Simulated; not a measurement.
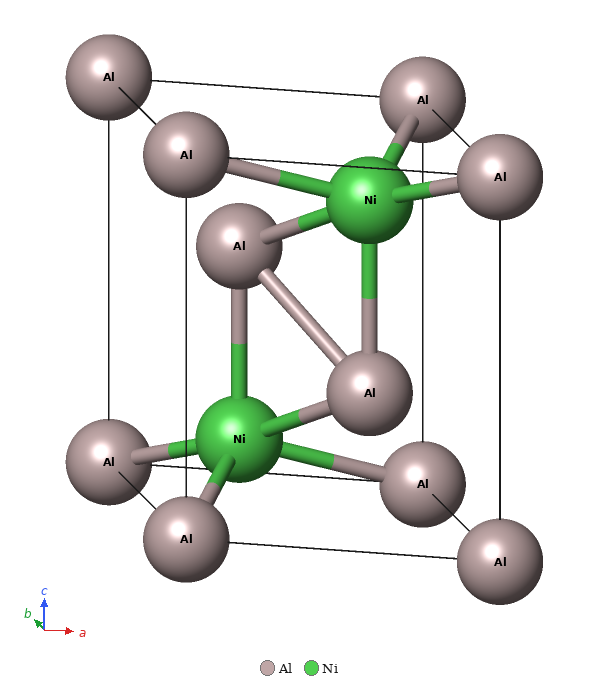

A ball-and-stick rendering, viewed slightly off an axis. The parallelepiped is the conventional unit cell. Cell: a = 4.04 Å, b = 4.04 Å, c = 4.91 Å, α = 90.00°, β = 90.00°, γ = 120.00°.

The model was built from a structure listed in the Materials Project. Earlier steps of the study, as a rule a relaxation of our own, may have changed the cell and positions, so they can lie some per cent off the listed ones. The program was used for an electronic-structure calculation on it.

Describe the crystal.

The solid is Al₃Ni₂. The symmetry is that of P-3m1 (No. 164), on a primitive hexagonal lattice. One cell contains 3 Al, 2 Ni, 5 atoms in all. The coordination, counted out to bonding distance, is Al 6 to 8 (mean 7.3) and Ni 11.

Results below were computed with DFT r2SCAN, scalar-relativistic, plane waves, PAW; the settings were plane-wave cutoff 500 eV, a 12×12×8 k-point grid, Gaussian smearing of 0.1 eV, no spin polarisation (a spin-restricted run, not always the ground state).

Is the electronic structure metallic or gapped?

No gap: in this calculation bands cross the Fermi level.

How are the electrons shared out in a Bader analysis?

Al +1.66 to +1.76 e; Ni -2.54 e.

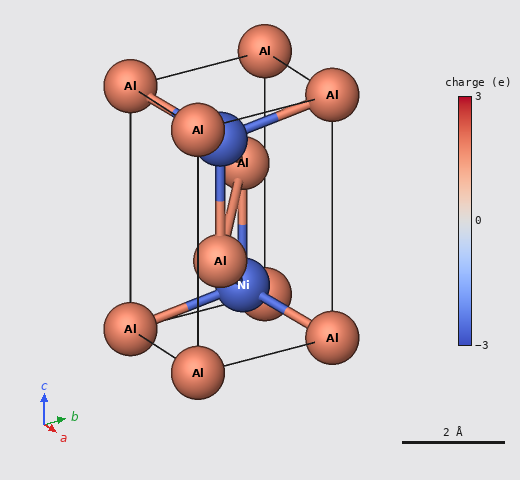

The atoms coloured by those charges. The run's cell of 5 atoms is drawn.

Is this the optimised geometry for these settings?

No. The largest force is 0.10 eV/Å, on Al. The pressure is -3.8 GPa, so the cell would contract.

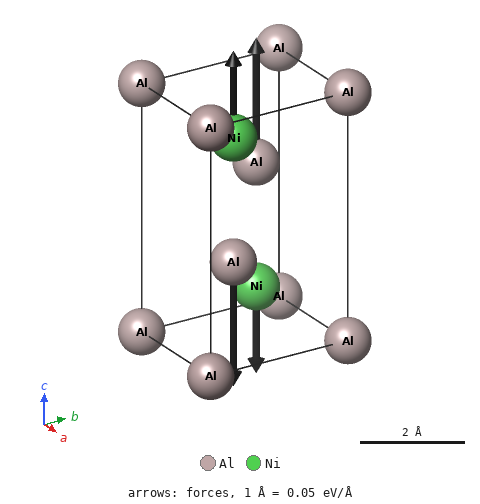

The forces as arrows. The run's cell of 5 atoms is drawn.

Time and hardware: the r2SCAN single point behind this (5 atoms in its input) took 2.6 min (wall time) on one thread of Arm Neoverse V1, with a peak memory of 0.77 GiB. The command was `dft run input.yaml --threads 1 --pin off --max-ram 2560MiB --backend cpu --events-out ev --progress --plain --runs-dir out`. The host was shared, and the program was a development build.
